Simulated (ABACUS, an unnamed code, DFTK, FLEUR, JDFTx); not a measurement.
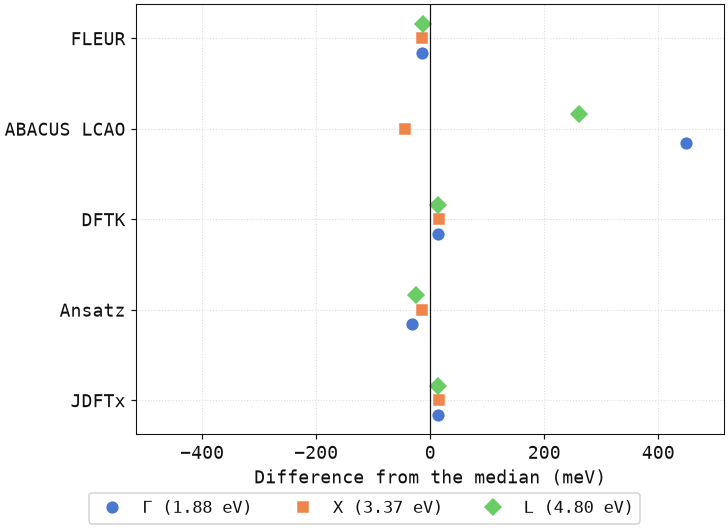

Lowest conduction level at each named k point, counted from the valence-band top at Γ, for zincblende GaN, space group F-43m (No. 216), 2 atoms in the primitive cell, volume scaled by a factor 0.98; cubic a = 4.477 Å. Five programs ran PBE (no spin polarisation, no spin-orbit coupling) on the same cell and 10×10×10 k mesh. The plot shows each result less the median of the plane-wave and all-electron runs, which the legend gives. The cell is at 9 GPa in the unnamed code.

How well do the programs agree?

Answer. The plane-wave and all-electron programs (unnamed code, JDFTx, FLEUR and DFTK) agree within 46 meV at these points. ABACUS LCAO departs by up to +448 meV (at Γ).

```csv
program,kind,valence electrons,Γ (eV),X (eV),L (eV)
JDFTx,plane waves,18,1.890,3.388,4.814
unnamed code,plane waves,18,1.845,3.359,4.776
DFTK,plane waves,18,1.890,3.388,4.814
ABACUS LCAO,local basis,18,2.325,3.330,5.062
FLEUR,all-electron,–,1.862,3.359,4.788
```

Settings. PseudoDojo-SR-PBE-0.5-standard, 1143 eV cutoff, Fermi-Dirac smearing of 0.05 eV (JDFTx 1.7.0 (patched build)). Unnamed-code PAW, 420 eV cutoff, Fermi-Dirac smearing of 0.05 eV (unnamed code). dojo.nc.sr.pbe.v0_4_1.standard.upf (PBE), 1143 eV cutoff, Fermi-Dirac smearing of 0.05 eV (DFTK 0.8.2). PseudoDojo NC SR 0.4.1 PBE standard, DZP LCAO (the cutoffs set its grid) basis, Fermi-Dirac smearing of 0.05 eV (ABACUS 3.10.1). all-electron, Fermi-Dirac smearing of 0.05 eV (FLEUR).

LDA, GGA and most meta-GGA functionals understate gaps. The usual form of GaN is wurtzite. ABACUS LCAO: the atomic orbitals were generated for these runs and aren't a published set. ABACUS LCAO: the basis of atomic orbitals isn't converged, which shifts gaps and empty levels.

Wall-clock with 2 atoms in the input: PBE single point in the unnamed code, 1.4 s on one thread. The hosts were shared, and the unnamed code was a development build.
